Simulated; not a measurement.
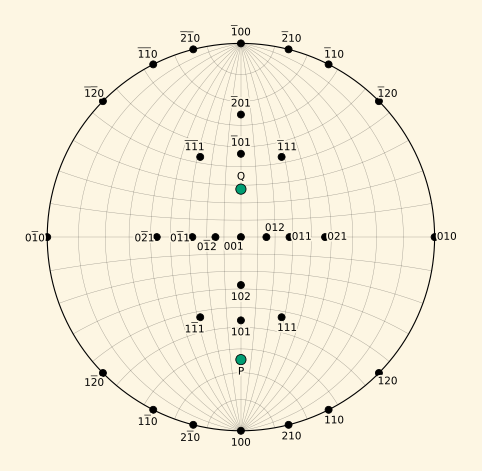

Crystal: GaAs, the input geometry of an electronic-structure calculation (not necessarily at equilibrium). Stereographic projection of plane normals (upper hemisphere) centred on (0 0 1). Geometry calculated from the standardised cell; symmetry tolerance 0.002 Å.

a = 2.675 Å, b = 5.269 Å, c = 2.822 Å, α = 90.00°, β = 90.00°, γ = 90.00°.

Index the poles marked P, Q.

Answer. P is (2 0 1), 64.6° from the centre; Q is (−1 0 2), 27.8° from the centre.

What is the angle between the normals of (2 1 0) and (1 1 0), and what are their d_hkl = 1/|g|?

Answer. 12.7°; d = 1.296 Å and 2.385 Å.

The r2SCAN single point behind this (2 atoms in its input) was stopped at its time limit after 45 s of wall time on one thread (processor not recorded). The program was a development build.
